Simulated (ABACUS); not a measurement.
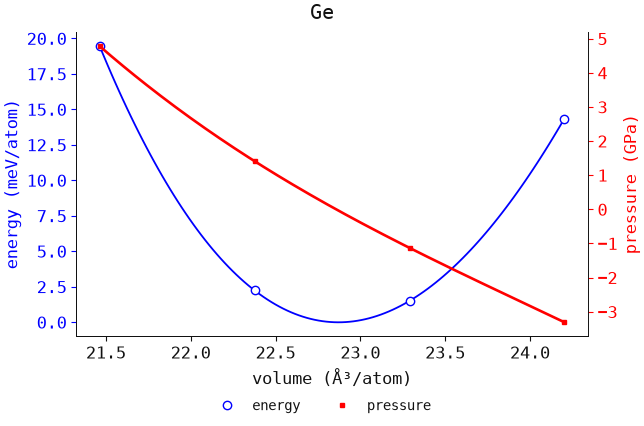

The plot gives the computed energy and pressure against volume for Ge, space group P6_3/mmc (No. 194).

Cell as given: a = 3.998 Å, b = 3.998 Å, c = 6.599 Å, α = 90.00°, β = 90.00°, γ = 120.00°; 4 atoms.

Method: DFT in plane waves or numerical atomic orbitals with pseudopotentials, no spin polarisation; energies at scaled volumes of the given cell, shape and fractions fixed, counted from the fit's minimum, third-order Birch-Murnaghan fit (ABACUS 3.10.1). Level: PBEsol.

- k mesh: 6×6×3
- occupations: Fermi–Dirac
- smearing width: 0.05 eV
- potentials: PseudoDojo NC SR 0.4.1 PBEsol standard
- wave cutoff: 1075 eV
- density cutoff: 4299 eV
- program settings: basis pw

Tabulate the plotted points.

```json
{"volume (Å³/atom)": "21.46", "energy (meV/atom)": "19.45", "pressure (GPa)": "4.78"}
{"volume (Å³/atom)": "22.38", "energy (meV/atom)": "2.25", "pressure (GPa)": "1.41"}
{"volume (Å³/atom)": "23.29", "energy (meV/atom)": "1.51", "pressure (GPa)": "-1.13"}
{"volume (Å³/atom)": "24.20", "energy (meV/atom)": "14.35", "pressure (GPa)": "-3.31"}
```

Limits of the calculation: the atomic fractions, and in a volume scan the shape, are frozen while scaling, which makes layered, chain and framework solids too stiff.

Timing: 4 of the runs behind this (PBEsol equation of state; inputs of 4 atoms) needed 30 to 35 s of wall time each, on 4 MPI ranks of Intel Xeon Platinum 8375C (Ice Lake). The hosts were shared, so the times are rough.
